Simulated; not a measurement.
Structure data:

```yaml
crystal:
  lattice:
    - [5.17848, 0.00000, 0.00000]
    - [0.00000, 3.65162, 0.00000]
    - [-1.18822, 0.00000, 9.12082]
  atoms:
    - { symbol: Zr, position: [0.28476, 0.75000, 0.65179] }
    - { symbol: Zr, position: [0.71524, 0.25000, 0.34821] }
    - { symbol: S, position: [0.87426, 0.75000, 0.17591] }
    - { symbol: S, position: [0.12574, 0.25000, 0.82409] }
    - { symbol: S, position: [0.23786, 0.25000, 0.44721] }
    - { symbol: S, position: [0.76214, 0.75000, 0.55279] }
    - { symbol: S, position: [0.52338, 0.25000, 0.82381] }
    - { symbol: S, position: [0.47662, 0.75000, 0.17619] }
```

**Characterise the structure given above.**

This is ZrS3. Space group: P2_1/m (No. 11). Lattice: primitive monoclinic. It has 8 atoms to the cell (2 Zr, 6 S). Each Zr has eight S at 2.61 to 2.74 Å. S takes three kinds of site: 2e with two Zr and one S in a trigonal pyramidal arrangement (2.62 Å to Zr, 2.06 Å to S); 2e with four Zr at 2.61 to 2.74 Å; 2e with two Zr and one S in a trigonal pyramidal arrangement (2.62 Å to Zr, 2.06 Å to S). Some metal-metal contacts may not be counted. The contacts within bonding distance build ZrS3 layers parallel to (001).

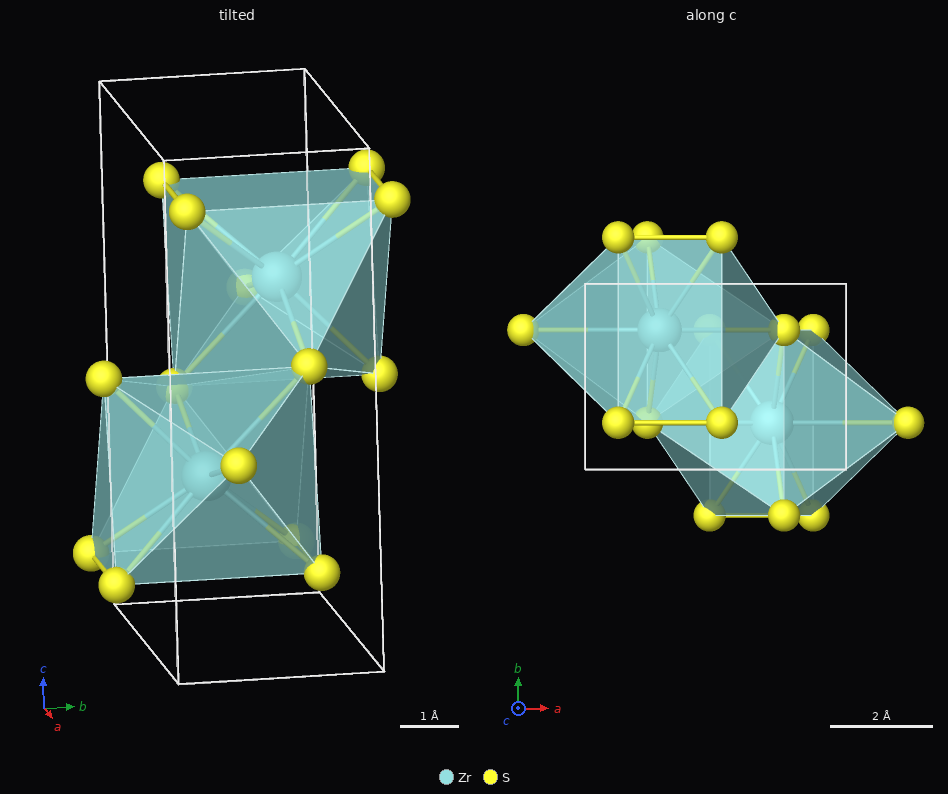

The crystal in a polyhedral representation, seen slightly off an axis and along the c axis. Atoms at the boundary of the conventional unit cell (the box) are drawn once for each face, edge or corner they touch. Some atoms of the next cells are drawn as well.

Provenance: a structure listed in the Materials Project. Earlier steps of the study may have refined or changed the cell and positions. An electronic-structure calculation with the program was run on it.

Cost: a run of the PBEsol single point behind this (8 atoms in its input) took 5.3 s on 2 threads of Arm Neoverse V1, with a peak memory of 0.47 GiB. The command was `dft run input.yaml --threads 2 --pin off --max-ram 5120MiB --backend cpu --events-out ev --progress --plain --runs-dir out`. The host was shared, so the time is rough. The program was a development build.
